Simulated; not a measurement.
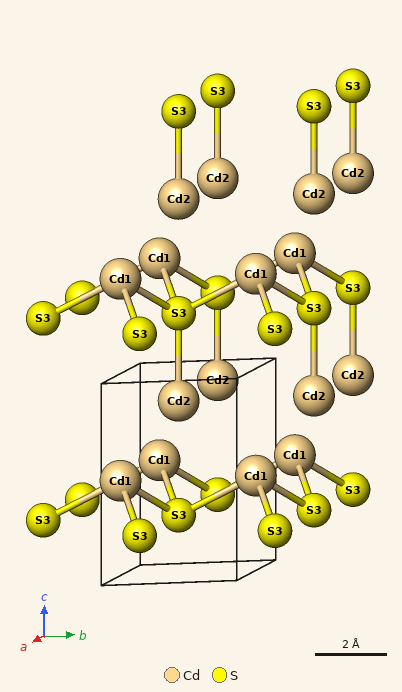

This is a symmetric starting cell of Cd₂S. A ball-and-stick model of the cell of the calculation, repeated 2 × 2 × 2 with one cell outlined, seen slightly off an axis.

Level of theory: DFT PBEsol, scalar-relativistic, plane waves, PAW. Set-up: plane-wave cutoff 420 eV; k-point mesh 12 × 12 × 6; occupations gaussian; smearing width 0.05 eV; no spin polarisation.

The variant: The cell is strained by +7.9 % along c and +1.9 % across it (volume +11.9 %) and atoms are displaced by up to 0.22 Å (root mean square over those that move 0.16 Å) relative to the cell: Cd2 0.22 Å along +c, S3 0.06 Å along −c. No relaxation follows. The starting cell wasn't computed here and needn't be at equilibrium, so the pressure needn't be due to the change alone.

Input file:
```yaml
crystal:
  lattice:
    - [4.0360586983, 0.0, 0.0]
    - [-2.0180293492, 3.495329364, 0.0]
    - [0.0, 0.0, 6.2653297558]
  atoms:
    - { symbol: Cd, position: [0.66666667, 0.33333333, 0.5527585898] }
    - { symbol: Cd, position: [0.33333333, 0.66666667, 0.9679316989] }
    - { symbol: S, position: [0.33333333, 0.66666667, 0.3564667114] }
basis:
  ecutwfc: 420
kpoints:
  mp_grid: { grid: [12, 12, 6] }
hamiltonian:
  xc: pbesol
scf:
  occupations: { method: gaussian, width: 0.05 }
output:
  forces: true
  stress: true
  eigenvalues: true
```

What does the calculation give for the changed structure?

The pressure is −4.4 GPa (not all of it need come from the change, since the unchanged cell can be under pressure at this level too). The principal stresses (compression positive) are −4.8 GPa along c and −4.2 GPa across it. The largest force is 0.9 eV/Å, on Cd2, along −c. The forces mostly point back along the displacements (cosine −0.73). Near-neighbour distances before and after: Cd–S 2.515 → 2.434 Å, Cd–S 2.601 → 2.635 Å. The space group stays P3m1 (No. 156).

The changed structure in the same view:

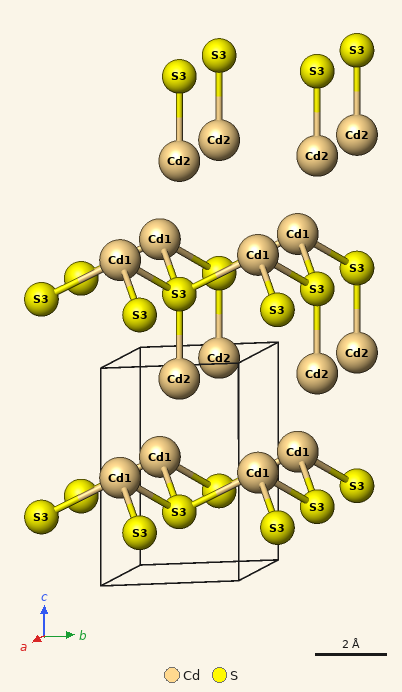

Run time: the PBEsol single point behind this (3 atoms in its input) took 27 s of wall time on one thread (processor not recorded). The program was a development build.
